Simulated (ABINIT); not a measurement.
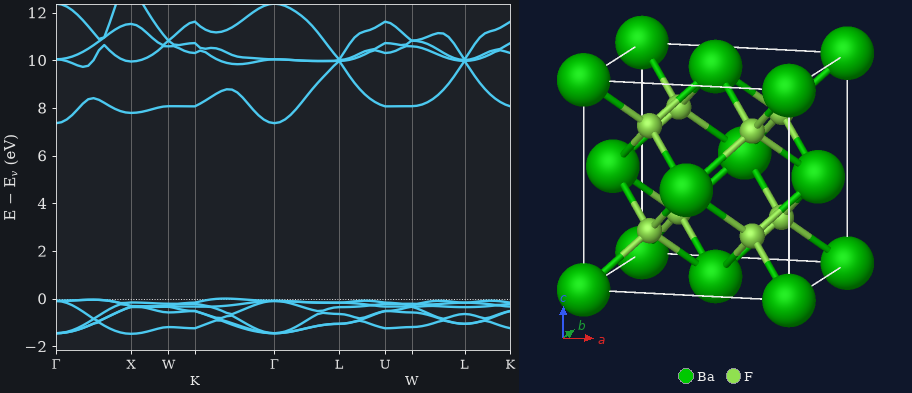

Band structure, beside the structure. Energies are counted from the top of the valence band. The path runs straight from each named point to the next.

System: fluorite-type BaF2, space group Fm-3m, 3 atoms in the primitive cell.

```cif
data_structure
_symmetry_space_group_name_H-M 'P 1'
_symmetry_Int_Tables_number 1
_cell_length_a 4.3841
_cell_length_b 4.3841
_cell_length_c 4.3841
_cell_angle_alpha 60.000
_cell_angle_beta 60.000
_cell_angle_gamma 60.000
_cell_volume 59.58
loop_
_atom_site_label
_atom_site_type_symbol
_atom_site_fract_x
_atom_site_fract_y
_atom_site_fract_z
_atom_site_occupancy
Ba1 Ba 0.00000 0.00000 0.00000 1
F1 F 0.75000 0.75000 0.75000 1
F2 F 0.25000 0.25000 0.25000 1
```

Computed with ABINIT: r2SCAN, SG15 NC PBE v1.2, no spin polarisation, no spin-orbit coupling, 6×6×6 k mesh, 1306 eV cutoff, Fermi-Dirac smearing of 0.05 eV.

### What does the band structure say about the gap?

The bands leave a gap. The gap along this path is 7.36 eV and indirect, from the valence-band top between K and Γ to the conduction-band bottom at Γ; the smallest direct gap is 7.46 eV, at Γ. At Γ the top valence band lies only 0.10 eV lower.

### How much do the top valence band and the lowest conduction band disperse along the path?

The top valence band spans 0.2 eV and the lowest conduction band 2.6 eV; the flat valence band points to heavy, poorly mobile holes.

### What are the direct gaps at W, L and Γ?

The direct gaps are 8.29 eV at W, 10.14 eV at L and 7.46 eV at Γ.

The potentials were made for another functional. Spin-orbit coupling is left out, which matters for Ba. LDA, GGA and most meta-GGA functionals understate gaps.

Run time: a run of the r2SCAN band structure behind this (3 atoms in its input) took 7.2 min (wall time) on 4 MPI ranks of Arm Neoverse V1. Command: `mpirun --bind-to none -np 4 abinit run.abi > log 2>&1`. The host was shared with other jobs.
